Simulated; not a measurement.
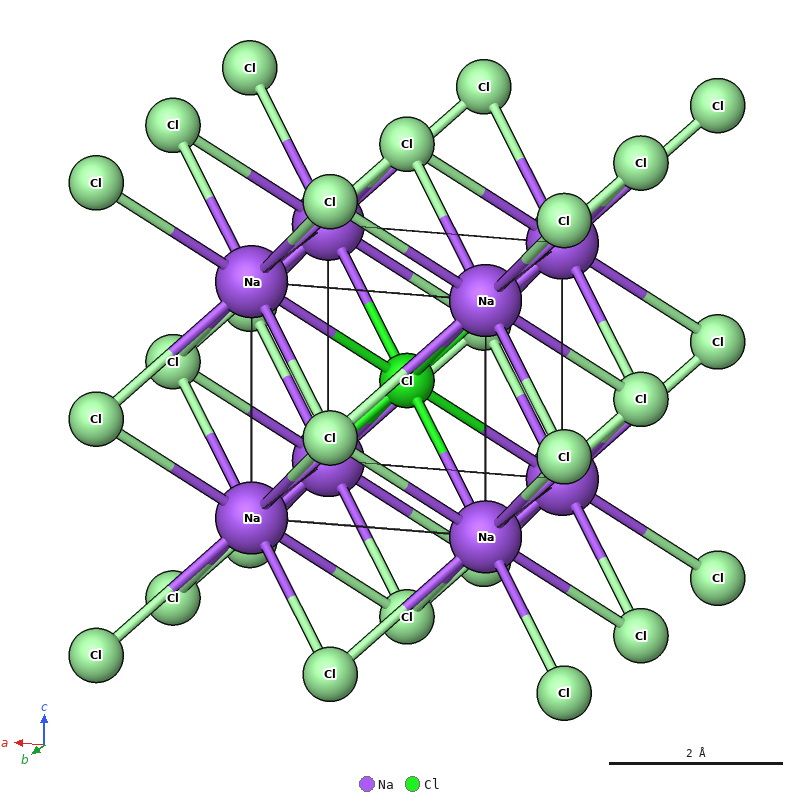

An orthographic ball-and-stick view of the structure, from a general direction. The lines enclose the unit cell; boundary atoms appear with their images. Neighbours across the faces are drawn wherever a bond reaches them, in fainter colours. Cell: a = 2.860 Å, b = 2.860 Å, c = 2.831 Å, α = 90.00°, β = 90.00°, γ = 90.00°.

Characterise what is shown.

- The structure is one of NaCl.
- Strictly the space group is P4/mmm (No. 123, within 0.01 Å). It is a distorted form of a primitive cubic structure, space group Pm-3m (No. 221) within 0.25 Å: caesium chloride (CsCl, B2) type.
- Cell content 1 Na, 1 Cl; Z = 1.
- Na is coordinated by eight Cl in a cubic arrangement at about 2.5 Å. Around each Cl lie eight Na in a cubic arrangement at about 2.5 Å.
- The bonds build a three-dimensional framework.

The cell started as a structure as deposited in the Crystallography Open Database. The cell was then strained or its atoms displaced on purpose. It went into a calculation with the program.

At this level of theory the cell isn't at rest (compressed, at 62 GPa), so its distances can differ from those at equilibrium, the more so the softer the solid.

Timing: the run behind this (2 atoms in its input) took 8.2 s on one thread of Arm Neoverse V2, with a peak memory of 0.29 GiB. The command was `dft run input.yaml --threads 1 --pin off --max-ram 3072MiB --backend cpu --events-out ev --progress --plain --runs-dir out`. The host was shared with other jobs. The program was a development build.
